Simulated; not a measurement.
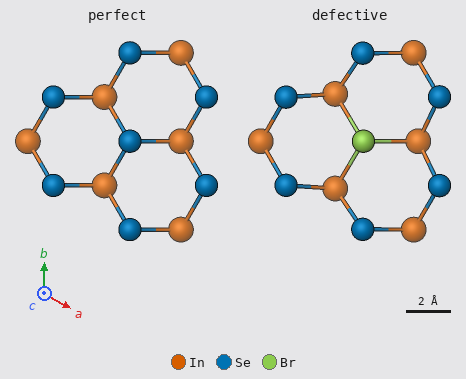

Left: perfect InSe. Right: the same region with one point defect, after relaxing the atoms in a supercell of 48 sites. The picture is a ball-and-stick view of the atoms within 5.4 Å of one point, in a slice 3.4 Å thick across the line of sight, seen along the c axis.

These are results of DFT PBE+D3(BJ), scalar-relativistic, plane waves, PAW, not measurements. Settings: plane-wave cutoff 420 eV; k-point mesh 2 × 2 × 2; occupations gaussian; smearing width 0.02 eV; mesh shifted by (0.5, 0.5, 0.5); collinear spin. The cell is small and the k-mesh coarse, so the numbers are rough. The axes drawn are those of the host's conventional cell.

### Which defect is it?

A selenium atom is replaced by bromine.

The charge state of the cell is 0.

### How does the lattice respond?

In the host the Se atom has 3 In at 2.66 Å; the Br atom ends with 3 In at 2.82 to 2.83 Å. Of the host's atoms, an indium atom moves furthest from its site, by 0.22 Å. The Br atom itself moves about 0.09 Å from where it was put, the exact value depending on how a shift of the host is counted. Relaxing the atoms from the host's sites lowers the energy by 0.26 eV. At a tolerance of 0.02 Å the relaxed supercell has space group Cm.

Wall times with 48 atoms in the input, where recorded: PBE+D3(BJ) single point, 58 s on 4 threads of Intel Xeon at 2.6 GHz (Ice Lake); PBE+D3(BJ) relaxation, 12 min on 4 threads of Intel Xeon 6975P-C (Granite Rapids). Each time covers all that its run computed. The machines were shared with other jobs. The program was a development build.
